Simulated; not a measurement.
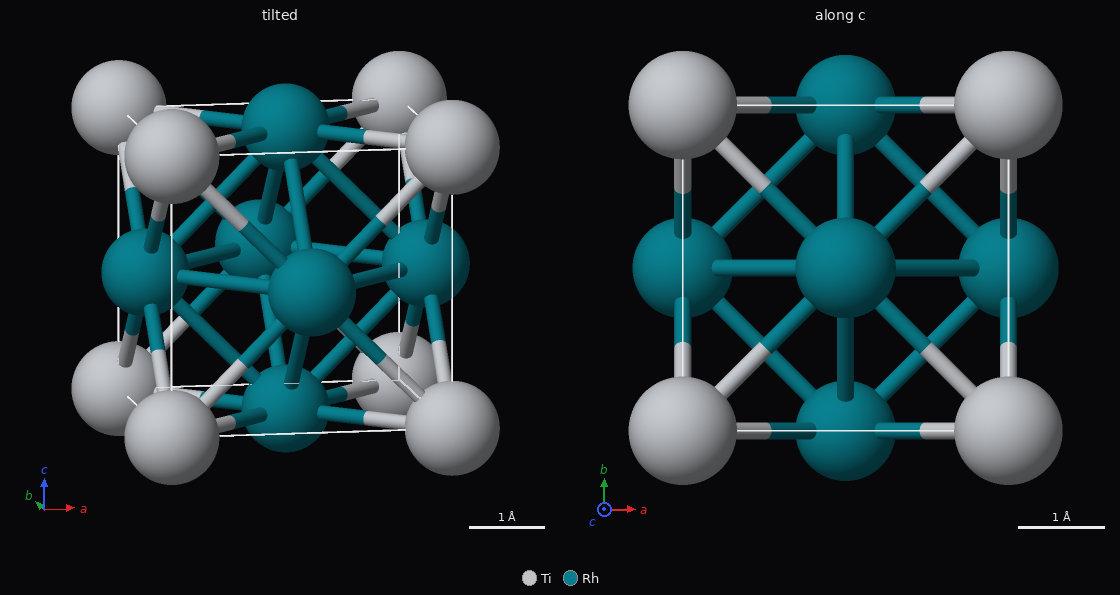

A ball-and-stick picture of a crystal structure, seen slightly off an axis and along the c axis. Lines trace the edges of the conventional unit cell. Cell: a = 3.82 Å, b = 3.82 Å, c = 3.82 Å, α = 90.00°, β = 90.00°, γ = 90.00°.

Origin of the cell: a structure as deposited in the Crystallography Open Database. Earlier steps of the study, as a rule a relaxation of our own, may have changed the cell and positions, so they can lie some per cent off the listed ones. It went into a calculation with the program.

Question: Characterise what is shown.

Answer: The structure is one of TiRh3. The symmetry is that of Pm-3m (No. 221), on a primitive cubic lattice. The structure is of the kind named Cu₃Au (L1₂) type. The cell comprises 1 formula unit: 1 Ti, 3 Rh. Each Ti is bonded to twelve Rh in a cuboctahedral arrangement at about 2.7 Å. Rh is linked to eight Rh and four Ti in a cuboctahedral arrangement (about 2.7 Å to Rh, 2.7 Å to Ti). The bonds build a three-dimensional framework.

Electronic-structure method: DFT r2SCAN, scalar-relativistic, plane waves, PAW. Parameters: plane waves to 500 eV, k-points on a 12×12×12 grid, Gaussian smearing of 0.1 eV, no spin polarisation.

Question: Does it come out as a metal, or with a gap?

Answer: No gap: in this calculation bands cross the Fermi level.

Question: What net charge does each kind of atom have (Bader)?

Answer: Ti +1.56 e; Rh -0.52 e.

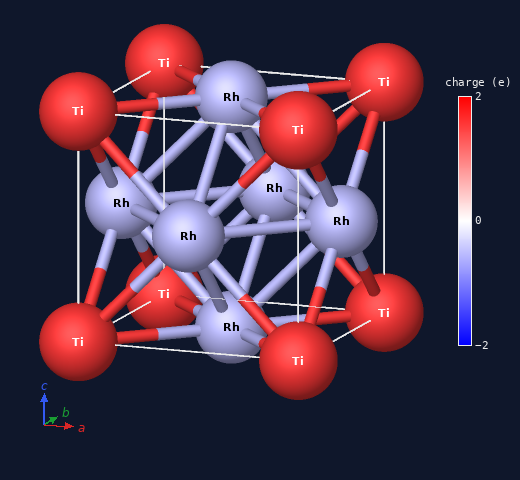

The atoms coloured by those charges. The run's cell of 4 atoms is drawn.

Question: Is this the optimised geometry for these settings?

Answer: Yes. All forces vanish to within 0.01 eV/Å. The pressure is 0.0 GPa, close to zero.

A run of the r2SCAN single point behind this (4 atoms in its input) needed 89 s (wall time) on one thread of Arm Neoverse V1, with a peak memory of 0.68 GiB. Launch command: `dft run input.yaml --threads 1 --pin off --max-ram 2560MiB --backend cpu --events-out ev --progress --plain --runs-dir out`. The host was shared, so the time is rough. The program was a development build.
